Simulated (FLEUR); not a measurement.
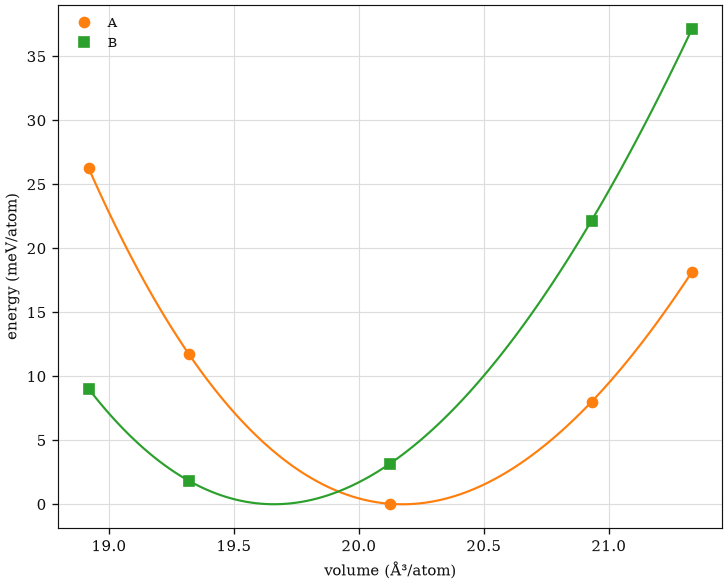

Plotted: energy against volume, with one curve for each functional, for Si (space group P6_3/mmc). The labels are replaced by letters. In alphabetical order the cases are: LDA; r2SCAN.

Method: all-electron LAPW DFT, no spin polarisation; energies at scaled volumes of the given cell, shape and fractions fixed, counted from the fit's minimum, third-order Birch-Murnaghan fit (FLEUR MaX-R8.1 (later development tree)). All runs: no spin polarisation.

```csv
setting,value
k mesh,8×8×4
occupations,Fermi–Dirac
smearing width,0.05 eV
potentials,all electron
```

Q: Which letter stands for which functional?

A: A: r2SCAN; B: LDA.

Keep in mind: the atomic fractions, and in a volume scan the shape, are frozen while scaling, which makes layered, chain and framework solids too stiff.
